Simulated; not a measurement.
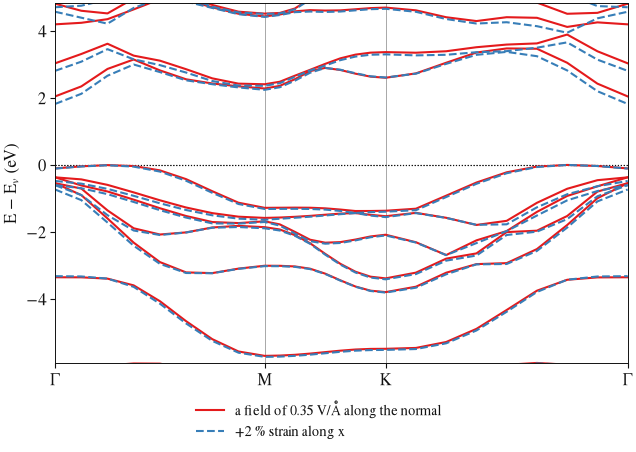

Band structures of GaSe (slab), 4 atoms in the cell, in two conditions, on a common k axis. Each is counted from its own valence-band top. Computed with an electronic-structure code: DFT PBE+D3(BJ), scalar-relativistic, plane waves, PAW, no spin polarisation.

**What does the change do to the gap?**

With a field of 0.35 V/Å along the normal the gap along the path is 2.04 eV, indirect; with +2 % strain along x the gap along the path is 1.82 eV, indirect. The change is −0.22 eV from the first to the second.

Of two timed runs behind this (inputs of 4 atoms), the shorter took 62 s of wall time and the longer 4.5 min, on 2 threads of Intel Xeon at 2.5 GHz (Skylake/Cascade Lake). The hosts were shared, and the program was a development build.
